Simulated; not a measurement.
Consider AlCu.

```
Al Cu
1.0
     2.99751    0.00000    0.00000
     0.00000    2.99751    0.00000
     0.00000    0.00000    2.99751
Al Cu
1 1
Direct
  0.00000 0.00000 0.00000
  0.50000 0.50000 0.50000
```

Space group Pm-3m; a cell that goes back to a database of computed crystals (as listed there, or changed since), not necessarily the ambient phase; computed pressure about −5 GPa in this cell; computed without spin polarisation.

The calculation used DFT r2SCAN, scalar-relativistic, plane waves, PAW.

**What can the converged valence pseudo-density and electron localisation function tell about the bonding?**

Al–Cu (2.60 Å): ρ is about 0.25 e/Å³ halfway; the ELF is about 0.45 at the midpoint.

**Metal or insulator at this level of theory?**

It is gapless in this calculation (a metal or semimetal).

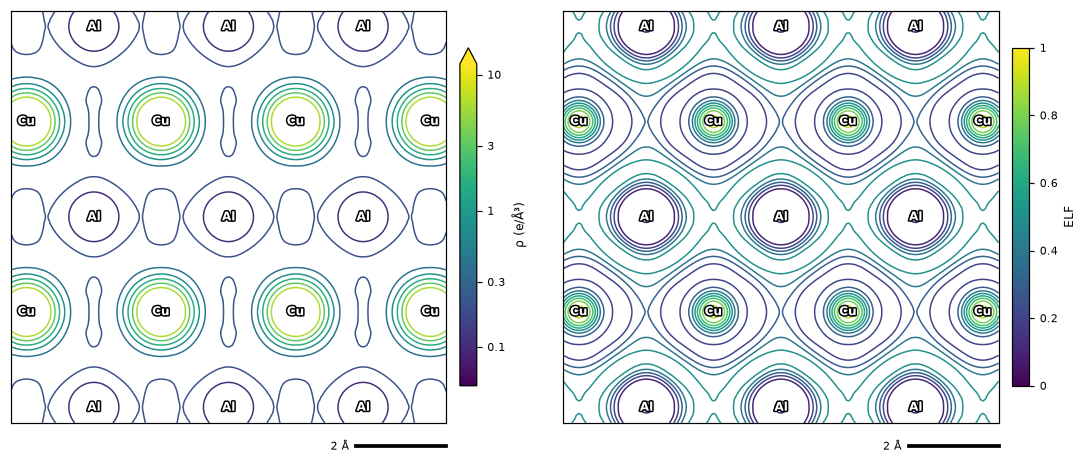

Computed valence pseudo-density and electron localisation function on the (101̄) plane of the conventional cell, in this order. 

Core electrons are frozen (PAW), and the valence fields are smoothed inside the atomic spheres.

A run of the r2SCAN single point behind this (2 atoms in its input) took 22 s (wall time) on one thread of AMD EPYC (Zen 3), with a peak memory of 0.44 GiB. Command: `dft run input.yaml --threads 1 --pin off --max-ram 2560MiB --backend cpu --events-out ev --progress --plain --runs-dir out`. The host was shared, so the time is rough. The program was a development build.
